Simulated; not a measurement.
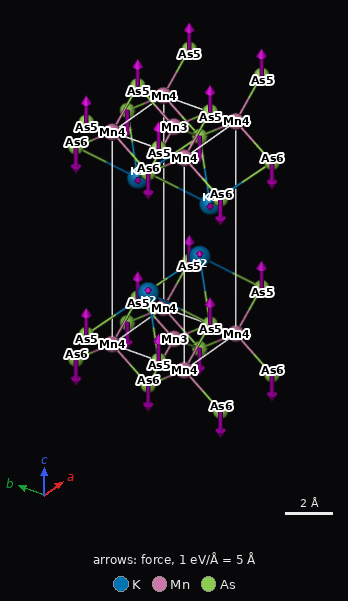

Starting geometry of solid KMnAs (set up in P4/nmm) with the computed forces as purple arrows. Style: ball-and-stick. Shown: the cell of the calculation, from a free direction.

Case: volume × 0.97, shape and atoms relaxed.

Method: DFT PBE, scalar-relativistic, plane waves, PAW.

Input
```yaml
crystal:
  lattice:
    - [3.8570967675, 0.0, 0.0]
    - [0.0, 3.8570967675, 0.0]
    - [0.0, 0.0, 10.6842356638]
  atoms:
    - { symbol: K, position: [0.5, 0.0, 0.6972502691] }
    - { symbol: K, position: [0.0, 0.5, 0.3027497309] }
    - { symbol: Mn, position: [0.5, 0.5, 0.0], spin: 2.23 }
    - { symbol: Mn, position: [0.0, 0.0, 0.0], spin: 2.23 }
    - { symbol: As, position: [0.5, 0.0, 0.1316556347] }
    - { symbol: As, position: [0.0, 0.5, 0.8683443653] }
basis:
  ecutwfc: 420
kpoints:
  mp_grid: { grid: [8, 8, 6] }
hamiltonian:
  xc: pbe
scf:
  occupations: { method: gaussian, width: 0.1 }
output:
  forces: true
  stress: true
  eigenvalues: true
  populations: true
magnetization:
  spin_polarized: true
relax:
  adjacent_minimum: "off"
  f_tol: 0.01
  max_steps: 30
  cell: { stress_tol: 0.1, fix: [volume] }
```

Command:
```bash
dft run input.yaml --threads 2 --pin off --max-ram 5120MiB --backend cpu --events-out ev --progress --plain --runs-dir out
```

**Is this structure relaxed? If not, where do the atoms go?**

It isn't relaxed: the largest force vector, on As atoms, is 0.28 eV/Å. The final displacements follow the starting forces only in part (cosine between the two patterns 0.68). The largest moves relative to the cell, 0.064 Å, are those of K1 and K2. K2 goes along +c. Largest moves by element: K 0.064 Å, As 0.035 Å. Mn stays in place. The drawn cell changes at constant volume: a = b 3.857 → 3.880 Å (+0.6 %), c 10.684 → 10.560 Å (−1.2 %). Near-neighbour distances that change, for instance: Mn3–As5 2.387 → 2.407 Å, K1–As6 3.283 → 3.301 Å, Mn3–Mn4 2.727 → 2.743 Å. The space group stays P4/nmm (No. 129). After 2 accepted moves (3 points after the start) the energy has fallen by 2.5 meV per atom. Largest force component: 0.28 eV/Å at the start, 0.0069 eV/Å at the end. The pressure goes from 1.46 to 0.47 GPa. The SCF was repeated once at an unchanged geometry on a basis and grid sized afresh for the cell, which shifted the energy by less than 0.05 meV per atom at most. The run may lie on a higher electronic state than the lowest, so the end point isn't shown to be the ground-state structure.

Run time: the PBE fixed-volume relaxation behind this (6 atoms in its input) needed 3 min of wall time on 2 threads of Arm Neoverse V1, with a peak memory of 0.92 GiB. The host was shared with other jobs. The program was a development build.
